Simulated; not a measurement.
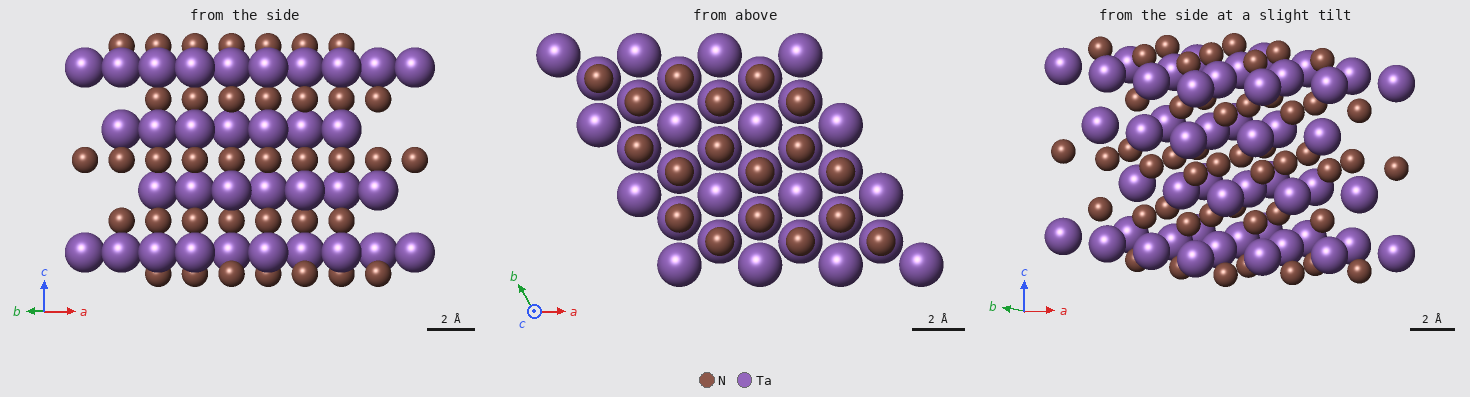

A spheres-only picture of a periodic slab, seen from the side, from above and from the side at a slight tilt. The surface normal points up in side views; the vacuum is left out. 3×3 cells are drawn in the plane, with atoms at the edges repeated.

The cell holds 4 Ta, 5 N. The slab was cut from bulk TaN (Fm-3m).

> Which atoms form the outer planes?

The top face ends in N, the bottom face in N. The two faces are alike.

> What is the slab's thickness, atom centre to atom centre?

About 10 Å from the lowest to the highest atom.

> What is the order of the atomic planes, starting from the top?

Nine planes: N / Ta / N / Ta / N / Ta / N / Ta / N.

> Which (hkl) is this?

(1 1 1).

The cell started as a structure based on an entry of the Crystallography Open Database, from which, or from its relaxed cell, a slab was cut. The atoms were relaxed in a fixed cell with DFT PBE, scalar-relativistic, plane waves, PAW.

Time and hardware: the PBE relaxation behind this (9 atoms in its input) took 2.1 min on one thread of Arm Neoverse V1, with a peak memory of 0.47 GiB. The host was shared, and the program was a development build.
